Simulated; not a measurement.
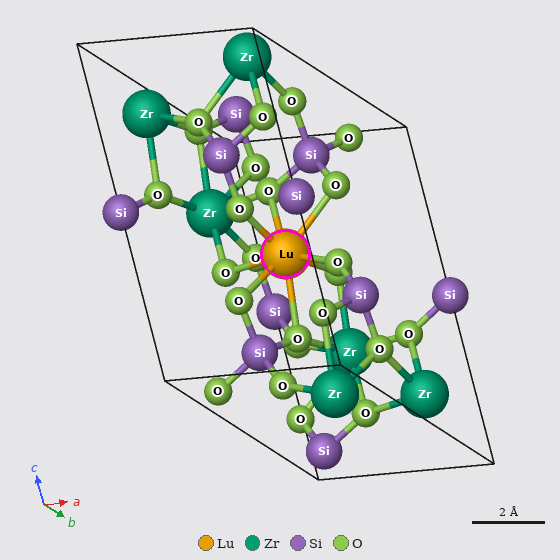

The figure gives a ball-and-stick picture of the atoms, viewed from a general direction. The wireframe shows the supercell. The host is ZrSiO₄, in a cell of 36 sites, and the cell carries a charge of -1. A ring marks the defect's site.

### What kind of defect was put in?

Lutetium on a zirconium site (a substitutional impurity). It is bonded to eight O at about 2.2 to 2.4 Å. Some metal-metal contacts may not be counted.

The atoms were relaxed in the host's cell with DFT PBE, scalar-relativistic, plane waves, PAW.

The PBE relaxation behind this (36 atoms in its input) took 17 s of wall time on 8 threads of Arm Neoverse V1, with a peak memory of 1.5 GiB. The machine was shared, and the program was a development build.
